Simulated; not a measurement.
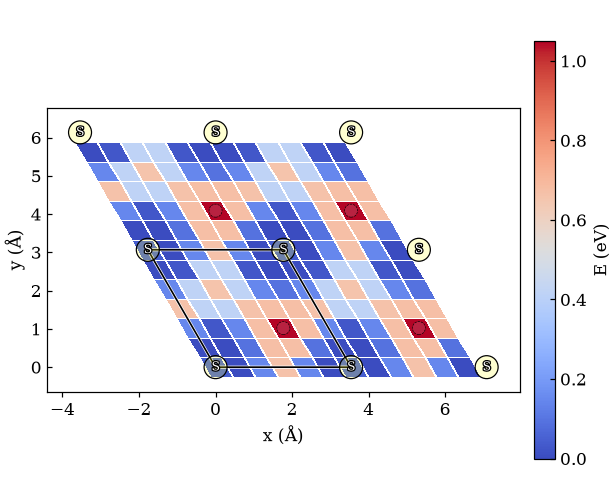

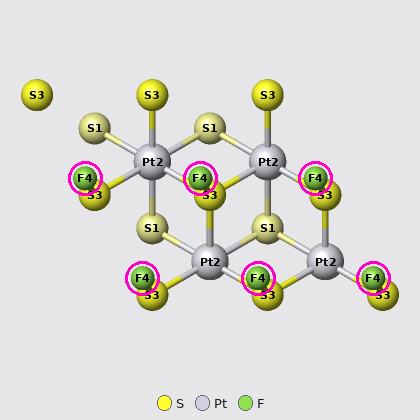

Energy landscape of F on a two-dimensional sheet of PtS₂ (1T type) (3 atoms of substrate and one adsorbate in a 1 × 1 cell). F is moved over the surface cell; relaxed at each place: the height of the adsorbate's atoms; substrate rigid; the origin of the map has the adsorbate above S3. Places are given modulo a cell vector. The map is drawn in real space over the plane of the surface. The scan uses a 6 × 6 grid; 10 points were computed and 26 follow by symmetry. Energies: eV, counted from the lowest grid point. Energies and slopes of some neighbouring points disagree (a jump in structure or state, or too coarse a mesh). The magnetic moment jumps between some neighbouring points. With one adsorbate in each 1 × 1 cell, its nearest image is 3.5 Å away, so neighbouring adsorbates interact. Computed with an electronic-structure code, DFT PBE+D3(BJ), scalar-relativistic, plane waves, PAW. Settings: cutoff 420 eV, k-mesh 9×9×1, gaussian smearing 0.05 eV, spin-polarised.

The picture shows one coloured cell a grid point, labelled circles for the atoms of the top layer and small ones for the second layer, the outline of one cell of the 2 × 2 shown. The second picture is the structure at the lowest point; rings mark the moved atoms.

> Summarise what can be read from the map.

The lowest grid point is at (0/6, 1/6) of the cell vectors [nearest 1 S at 1.72 Å]. The same energy is found at (0/6, 5/6) of the cell vectors [nearest 1 S at 1.72 Å]. The highest grid point, a threefold hollow over a second-layer Pt atom, (4/6, 2/6) of the cell vectors, lies 1.05 eV above the lowest. At the lowest point the adsorbate has 1 S at 1.72 Å as nearest neighbours, at the highest 3 S at 2.52 Å. Its relaxed height above the top atom is 1.62 Å at the lowest and 1.48 Å at the highest point.

Grid values (eV):

| second ↓, first → | 0/6 | 1/6 | 2/6 | 3/6 | 4/6 | 5/6 |
| --- | --- | --- | --- | --- | --- | --- |
| 5/6 | 0.00 | 0.03 | 0.42 | 0.42 | 0.03 | 0.00 |
| 4/6 | 0.15 | 0.42 | 0.66 | 0.42 | 0.15 | 0.09 |
| 3/6 | 0.66 | 0.42 | 0.42 | 0.66 | 0.67 | 0.67 |
| 2/6 | 0.15 | 0.03 | 0.15 | 0.67 | 1.05 | 0.67 |
| 1/6 | 0.00 | 0.00 | 0.09 | 0.67 | 0.67 | 0.09 |
| 0/6 | 0.04 | 0.00 | 0.15 | 0.66 | 0.15 | 0.00 |

Time for the 10 points that were run: 26 min on 1 thread of Arm Neoverse V2, with other jobs on the host.

PAW datasets: the set soft_1.
